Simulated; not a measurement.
```yaml
crystal:
  lattice:
    - [7.39323, 0.00000, 0.00000]
    - [0.00000, 7.39323, 0.00000]
    - [0.00000, 0.00000, 7.39323]
  atoms:
    - { symbol: Gd, position: [0.28292, 0.92671, 0.32169] }
    - { symbol: Gd, position: [0.78605, 0.95355, 0.79883] }
    - { symbol: Gd, position: [0.77231, 0.91533, 0.34163] }
    - { symbol: Gd, position: [0.79230, 0.43186, 0.44242] }
    - { symbol: Gd, position: [0.21488, 0.95578, 0.83794] }
    - { symbol: Gd, position: [0.08196, 0.48130, 0.79958] }
    - { symbol: Ni, position: [0.40105, 0.68304, 0.99061] }
    - { symbol: Ni, position: [0.25977, 0.40846, 0.08745] }
    - { symbol: Ni, position: [0.49870, 0.59954, 0.29011] }
    - { symbol: Ni, position: [0.05818, 0.70751, 0.12803] }
    - { symbol: Ni, position: [0.02569, 0.78477, 0.55726] }
    - { symbol: Ni, position: [0.04400, 0.15576, 0.53728] }
    - { symbol: Sn, position: [0.73616, 0.59979, 0.03145] }
    - { symbol: Sn, position: [0.47700, 0.22009, 0.62665] }
    - { symbol: Sn, position: [0.98831, 0.19885, 0.12085] }
    - { symbol: Sn, position: [0.54321, 0.22711, 0.07189] }
    - { symbol: Sn, position: [0.18356, 0.50464, 0.39761] }
    - { symbol: Sn, position: [0.48737, 0.66557, 0.64717] }
```

Not relaxed (largest force 0.9 eV/Å); spin-polarised.

The calculation used DFT PBE, scalar-relativistic, plane waves, PAW.

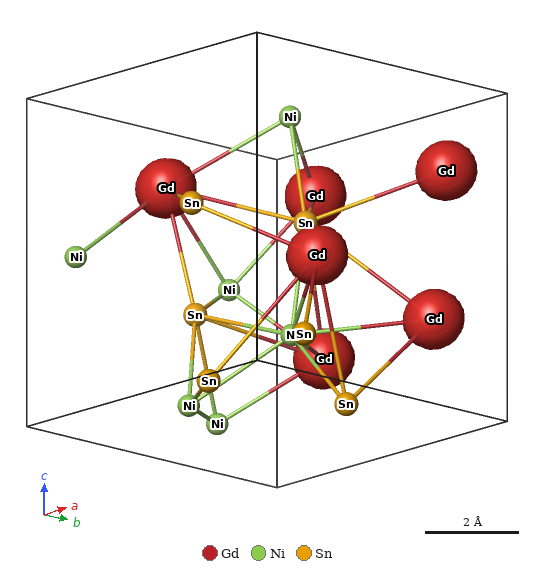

GdNiSn (amorphous cell). Isosurfaces of the magnetisation density (up minus down) at +1.5 (red) and −1.5 e/Å³ (blue), seen at an oblique angle. Sticks mark near contacts.

In a PAW calculation such maps are meaningful between the atoms, not at the nuclei.

Question: Which atoms carry the moments, and with what signs?

Answer: The largest spin moments sit on Gd: +6.9 μB (×6) in one cell of 18 atoms: parallel moments (a ferromagnetic arrangement) in this solution. The cell of the calculation (18 atoms) carries 42.8 μB of net spin moment. Only one sign reaches the isovalue.

Cost: the PBE single point behind this (18 atoms in its input) needed 99 s on 8 threads of Arm Neoverse N1, with a peak memory of 3.8 GiB. Launch command: `dft run input.yaml --threads 8 --pin off --max-ram 14336MiB --backend cpu --events-out ev --progress --plain --runs-dir out`. The host was shared, and the program was a development build.
